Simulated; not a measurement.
**Geometry relaxation of Ca (part 2 of 2)**

The same run, continued: Ca (defect cell, 19 atoms in the cell); DFT PBEsol, scalar-relativistic, plane waves, PAW, no spin polarisation; cutoff 420 eV, 4×4×4 k-mesh, Gaussian smearing of 0.1 eV. The structure derives from an entry of the Crystallography Open Database. It belongs to a series of runs on one base structure; here: Ca vacancy after atom 16 has jumped, atoms relaxed.

Geometry of the input (Å; fractional positions):
```
-5.4546  2.7273  8.1820
-5.4546  -2.7273  -8.1820
5.4546  -8.1820  2.7273
Ca 0.0500  0.3500  0.9000
Ca 0.2500  0.7500  0.5000
Ca 0.5500  0.8500  0.9000
Ca 0.2000  0.4000  0.6000
Ca 0.1500  0.0500  0.7000
Ca 0.4000  0.8000  0.2000
Ca 0.7000  0.9000  0.6000
Ca 0.3500  0.4500  0.3000
Ca 0.0000  0.0000  0.0000
Ca 0.6500  0.5500  0.7000
Ca 0.3000  0.1000  0.4000
Ca 0.6000  0.2000  0.8000
Ca 0.8500  0.9500  0.3000
Ca 0.5000  0.5000  0.0000
Ca 0.8000  0.6000  0.4000
Ca 0.1000  -0.3000  -0.2000
Ca 0.7500  0.2500  0.5000
Ca 0.9500  0.6500  0.1000
Ca 0.9000  0.3000  0.2000
```

## Output, continued
```
  k-point 1: bands = ["-37.1212", "-37.1195", "-37.1190", "-37.1188", "-37.1047", "-37.1040", "-37.1036", "-37.1019", "-37.1017", "-37.1004", "-37.0995", "-37.0984", "-36.9534", "-36.9524", "-36.9466", "-36.9404", "-36.9404", "-36.9400", "-36.9382", "-18.2430", "-18.2374", "-18.2334", "-18.2329", "-18.2214", "-18.2200", "-18.2193", "-18.2157", "-18.2112", "-18.2097", "-18.2084", "-18.2049", "-18.1942", "-18.1941", "-18.1914", "-18.1909", "-18.1899", "-18.1853", "-18.1796", "-18.1769", "-18.1753", "-18.1691", "-18.1662", "-18.1631", "-18.1590", "-18.1515", "-18.1506", "-18.1443", "-18.1441", "-18.1430", "-18.1427", "-18.1379", "-18.1341", "-18.1328", "-18.1305", "-18.1279", "-18.0517", "-18.0436", "-18.0397", "-18.0379", "-18.0317", "-18.0292", "-18.0263", "-18.0256", "-18.0128", "-18.0094", "-18.0062", "-18.0056", "-18.0052", "-17.9968", "-17.9962", "-17.9909", "-17.9904", "-17.9898", "-17.9865", "-17.9801", "-17.9763", "0.8936", "1.9893", "2.6744", "2.6849", "2.7337", "2.7990", "2.9466", "3.0613", "3.4857", "3.5146", "3.5993", "3.6341", "3.7977", "3.8153", "4.0747", "4.4937", "4.7690", "4.7823", "4.8793", "4.9145", "5.0003", "5.0724", "5.3177", "5.3202", "5.3332", "5.3943", "5.4316", "5.4406", "5.4549", "5.5186", "5.5355", "5.5844", "5.6100", "5.6438", "5.6482", "5.7109", "5.7230", "5.7815"]
  k-point 2: bands = ["-37.1204", "-37.1203", "-37.1189", "-37.1188", "-37.1051", "-37.1038", "-37.1036", "-37.1026", "-37.1006", "-37.1004", "-37.0990", "-37.0990", "-36.9534", "-36.9524", "-36.9468", "-36.9404", "-36.9404", "-36.9393", "-36.9388", "-18.2428", "-18.2414", "-18.2357", "-18.2340", "-18.2226", "-18.2209", "-18.2184", "-18.2163", "-18.2130", "-18.2112", "-18.2043", "-18.2038", "-18.1959", "-18.1956", "-18.1929", "-18.1871", "-18.1859", "-18.1815", "-18.1795", "-18.1736", "-18.1703", "-18.1693", "-18.1636", "-18.1624", "-18.1597", "-18.1534", "-18.1525", "-18.1499", "-18.1473", "-18.1445", "-18.1412", "-18.1410", "-18.1332", "-18.1307", "-18.1293", "-18.1265", "-18.0530", "-18.0392", "-18.0380", "-18.0327", "-18.0325", "-18.0302", "-18.0280", "-18.0275", "-18.0123", "-18.0100", "-18.0066", "-18.0053", "-18.0049", "-17.9981", "-17.9975", "-17.9921", "-17.9910", "-17.9900", "-17.9872", "-17.9814", "-17.9748", "1.2609", "1.3806", "2.5595", "2.5718", "2.6167", "2.7443", "3.2342", "3.2406", "3.3272", "3.4478", "3.8096", "3.9227", "4.2264", "4.2528", "4.2702", "4.3410", "4.5111", "4.6756", "4.6824", "4.7089", "4.8222", "4.8554", "5.2509", "5.2723", "5.2756", "5.3269", "5.3889", "5.4227", "5.4231", "5.5105", "5.5913", "5.5916", "5.6840", "5.7016", "5.7383", "5.7508", "5.7903", "5.8038"]
  k-point 13: bands = ["-37.1200", "-37.1200", "-37.1192", "-37.1191", "-37.1063", "-37.1030", "-37.1025", "-37.1025", "-37.1009", "-37.1006", "-37.1006", "-37.0979", "-36.9534", "-36.9524", "-36.9468", "-36.9403", "-36.9403", "-36.9393", "-36.9388", "-18.2389", "-18.2389", "-18.2347", "-18.2305", "-18.2293", "-18.2293", "-18.2232", "-18.2223", "-18.2151", "-18.2151", "-18.2116", "-18.2076", "-18.1951", "-18.1856", "-18.1856", "-18.1807", "-18.1793", "-18.1793", "-18.1773", "-18.1759", "-18.1718", "-18.1626", "-18.1591", "-18.1591", "-18.1569", "-18.1536", "-18.1536", "-18.1514", "-18.1514", "-18.1492", "-18.1480", "-18.1414", "-18.1359", "-18.1270", "-18.1270", "-18.1268", "-18.0418", "-18.0405", "-18.0405", "-18.0387", "-18.0273", "-18.0273", "-18.0231", "-18.0231", "-18.0169", "-18.0130", "-18.0117", "-18.0071", "-18.0027", "-18.0027", "-18.0017", "-17.9905", "-17.9905", "-17.9884", "-17.9878", "-17.9790", "-17.9790", "1.8019", "1.8150", "1.8150", "1.9278", "2.0850", "2.3307", "3.7768", "3.8371", "3.8616", "3.8616", "3.8699", "3.8699", "3.8986", "4.1108", "4.3805", "4.3954", "4.8213", "4.8213", "4.8374", "4.8796", "5.0657", "5.0925", "5.0925", "5.1285", "5.1328", "5.1589", "5.1978", "5.1978", "5.2929", "5.2929", "5.3687", "5.3687", "5.5113", "5.5155", "5.5538", "5.6628", "5.6628", "5.8381"]
--- Relaxed structure (3 steps of the walk, 3 accepted, 0 SCFs on fresh bases) ---
  F+E_penalty+E_count = -34079.74998595 eV   max|allowed force component| = 1.663e-3 eV/Å
  atoms:
    - { symbol: Ca, position: [0.04715336026628526, 0.35287545190595326, 0.9000288121722386] }
    - { symbol: Ca, position: [0.2471245480940468, 0.7471533602662852, 0.49427790836033203] }
    - { symbol: Ca, position: [0.5491237182138088, 0.8510187490907855, 0.9001424673045941] }
    - { symbol: Ca, position: [0.19999999999999998, 0.4000000000000001, 0.6] }
    - { symbol: Ca, position: [0.15101874909078544, 0.0508762817861914, 0.7018950308769768] }
    - { symbol: Ca, position: [0.4014971730207545, 0.8001778359197501, 0.19897470910700488] }
    - { symbol: Ca, position: [0.7000000000000001, 0.9000000000000001, 0.5999999999999999] }
    - { symbol: Ca, position: [0.3508762817861914, 0.44898125090921465, 0.29985753269540594] }
    - { symbol: Ca, position: [0.0012031268127452384, 0.0025224639137497104, 0.001025290892995209] }
    - { symbol: Ca, position: [0.6528754519059532, 0.5528466397337148, 0.7057220916396678] }
    - { symbol: Ca, position: [0.3025224639137497, 0.10149717302075457, 0.40131933710100454] }
    - { symbol: Ca, position: [0.5974775360862503, 0.1985028269792456, 0.7986806628989956] }
    - { symbol: Ca, position: [0.8528466397337146, 0.9471245480940467, 0.29997118782776155] }
    - { symbol: Ca, position: [0.4985028269792455, 0.49982216408025, 0.001025290892995209] }
    - { symbol: Ca, position: [0.7998221640802501, 0.5987968731872547, 0.40131933710100454] }
    - { symbol: Ca, position: [0.10017783591975005, -0.2987968731872548, -0.20131933710100453] }
    - { symbol: Ca, position: [0.7489812509092146, 0.24912371821380866, 0.49810496912302327] }
    - { symbol: Ca, position: [0.95, 0.65, 0.09999999999999996] }
    - { symbol: Ca, position: [0.8987968731872548, 0.29747753608625027, 0.19897470910700477] }
```

## Trajectory as extended XYZ (Å, eV, eV/Å), 3 frames, from step=1 to step=3
```
19
Lattice="-5.4546 2.7273 8.1820 -5.4546 -2.7273 -8.1820 5.4546 -8.1820 2.7273" Properties=species:S:1:pos:R:3:forces:R:3 step=1 energy=-34079.73998
Ca    2.7273   -8.1820    0.0000    0.0000  -0.0244  -0.0738
Ca   -2.7273   -5.4546   -2.7273    0.0000   0.0738  -0.0244
Ca   -2.7273   -8.1820    0.0000    0.0000  -0.0191  -0.0159
Ca    0.0000   -5.4546    0.0000    0.0000   0.0000   0.0000
Ca    2.7273   -5.4546    2.7273    0.0000  -0.0159   0.0191
Ca   -5.4546   -2.7273   -2.7273   -0.0098   0.0140   0.0108
Ca   -5.4546   -5.4546    0.0000    0.0000   0.0000   0.0000
Ca   -2.7273   -2.7273    0.0000    0.0000   0.0191   0.0159
Ca    0.0000    0.0000    0.0000   -0.0098  -0.0140  -0.0108
Ca   -2.7273   -5.4546    2.7273    0.0000  -0.0738   0.0244
Ca    0.0000   -2.7273    2.7273   -0.0098  -0.0108   0.0140
Ca    0.0000   -5.4546    5.4546    0.0098   0.0108  -0.0140
Ca   -8.1820   -2.7273    0.0000    0.0000   0.0244   0.0738
Ca   -5.4546    0.0000    0.0000    0.0098  -0.0140  -0.0108
Ca   -5.4546   -2.7273    2.7273    0.0098  -0.0108   0.0140
Ca    0.0000    2.7273    2.7273   -0.0098   0.0108  -0.0140
Ca   -2.7273   -2.7273    5.4546    0.0000   0.0159  -0.0191
Ca   -8.1820    0.0000    2.7273    0.0000   0.0000   0.0000
Ca   -5.4546    0.0000    5.4546    0.0098   0.0140   0.0108
19
Lattice="-5.4546 2.7273 8.1820 -5.4546 -2.7273 -8.1820 5.4546 -8.1820 2.7273" Properties=species:S:1:pos:R:3:forces:R:3 step=2 energy=-34079.74828
Ca    2.7273   -8.1889   -0.0287    0.0000  -0.0135  -0.0269
Ca   -2.7273   -5.4260   -2.7342    0.0000   0.0269  -0.0135
Ca   -2.7273   -8.1867   -0.0086    0.0000  -0.0077  -0.0078
Ca    0.0000   -5.4546    0.0000    0.0000   0.0000   0.0000
Ca    2.7273   -5.4632    2.7321    0.0000  -0.0078   0.0077
Ca   -5.4620   -2.7197   -2.7231   -0.0062   0.0052   0.0057
Ca   -5.4546   -5.4546    0.0000    0.0000   0.0000   0.0000
Ca   -2.7273   -2.7226    0.0086    0.0000   0.0077   0.0078
Ca   -0.0074   -0.0076   -0.0043   -0.0062  -0.0052  -0.0057
Ca   -2.7273   -5.4833    2.7342    0.0000  -0.0269   0.0135
Ca   -0.0074   -2.7316    2.7349   -0.0062  -0.0057   0.0052
Ca    0.0074   -5.4504    5.4471    0.0062   0.0057  -0.0052
Ca   -8.1820   -2.7204    0.0287    0.0000   0.0135   0.0269
Ca   -5.4473   -0.0076   -0.0043    0.0062  -0.0052  -0.0057
Ca   -5.4473   -2.7316    2.7349    0.0062  -0.0057   0.0052
Ca   -0.0074    2.7316    2.7197   -0.0062   0.0057  -0.0052
Ca   -2.7273   -2.7187    5.4499    0.0000   0.0078  -0.0077
Ca   -8.1820    0.0000    2.7273    0.0000   0.0000   0.0000
Ca   -5.4473    0.0076    5.4589    0.0062   0.0052   0.0057
19
Lattice="-5.4546 2.7273 8.1820 -5.4546 -2.7273 -8.1820 5.4546 -8.1820 2.7273" Properties=species:S:1:pos:R:3:forces:R:3 step=3 energy=-34079.74999
Ca    2.7273   -8.1978   -0.0467    0.0000  -0.0003  -0.0008
Ca   -2.7273   -5.4079   -2.7432    0.0000   0.0008  -0.0003
Ca   -2.7273   -8.1883   -0.0151    0.0000   0.0017   0.0015
Ca    0.0000   -5.4546    0.0000    0.0000   0.0000   0.0000
Ca    2.7273   -5.4698    2.7337    0.0000   0.0015  -0.0017
Ca   -5.4694   -2.7153   -2.7193   -0.0005  -0.0008  -0.0005
Ca   -5.4546   -5.4546    0.0000    0.0000   0.0000   0.0000
Ca   -2.7273   -2.7210    0.0151    0.0000  -0.0017  -0.0015
Ca   -0.0147   -0.0120   -0.0080   -0.0005   0.0008   0.0005
Ca   -2.7273   -5.5014    2.7432    0.0000  -0.0008   0.0003
Ca   -0.0147   -2.7353    2.7393   -0.0005   0.0005  -0.0008
Ca    0.0147   -5.4466    5.4427    0.0005  -0.0005   0.0008
Ca   -8.1820   -2.7115    0.0467    0.0000   0.0003   0.0008
Ca   -5.4399   -0.0120   -0.0080    0.0005   0.0008   0.0005
Ca   -5.4399   -2.7353    2.7393    0.0005   0.0005  -0.0008
Ca   -0.0147    2.7353    2.7153   -0.0005  -0.0005   0.0008
Ca   -2.7273   -2.7122    5.4483    0.0000  -0.0015   0.0017
Ca   -8.1820    0.0000    2.7273    0.0000   0.0000   0.0000
Ca   -5.4399    0.0120    5.4626    0.0005  -0.0008  -0.0005
```

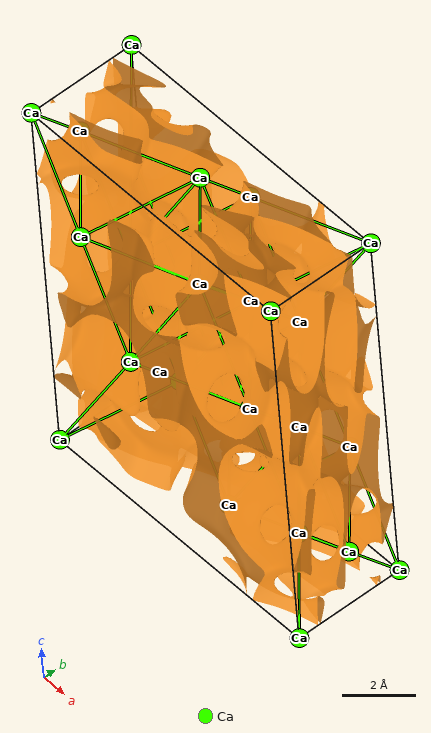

Figure 1. Isosurface of the ELF at 0.45 (orange), seen slightly off an axis. Core shells and regions of very low density are left out. Sticks mark near contacts. The outline is the calculation cell. Values along some short contacts: Ca–Ca (3.81 Å): the ELF is about 0.30 at the midpoint; no shared electron pair. The fields are those of the smooth PAW valence density.

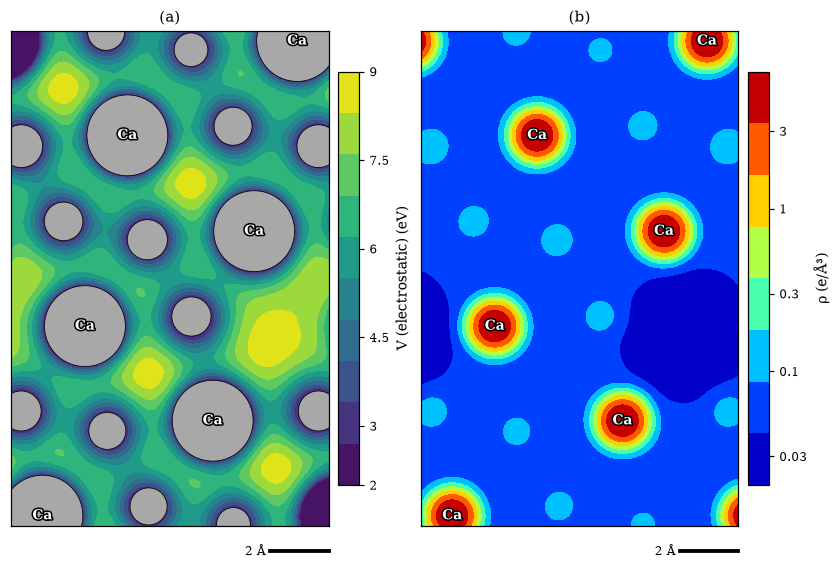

Figure 2. (a) electrostatic potential energy of an electron; (b) valence electron density on the (011) plane of the calculation cell. Grey discs, where drawn, cover atomic cores. Atoms in the plane: Ca. Away from the nuclei the density in this plane falls to 0.02 e/Å³ at its lowest. Outside the cores the potential energy rises away from the atoms and is highest about 2.9 Å from the nearest atoms; outside the discs it spans about 6 eV, and its zero is arbitrary.

## Results in brief

- outcome: converged
- electrons treated: 190
- free energy: −34079.7500 eV
- Fermi energy: 4.775 eV
- gap on the k-point mesh: none (metallic)
- pressure: −0.24 GPa
- final volume: 811.47 Å³
- largest force (length of the vector) at the end: 0.002 eV/Å
- wall time: 95 s (CPU time 6.3 min)
- peak memory: 2.5 GiB

## Notes

Warnings of the run: the SCF threshold is looser than advised for the printed stress.

Hardware: 4 threads of Arm Neoverse V1. The host was shared, and the program was a development build.
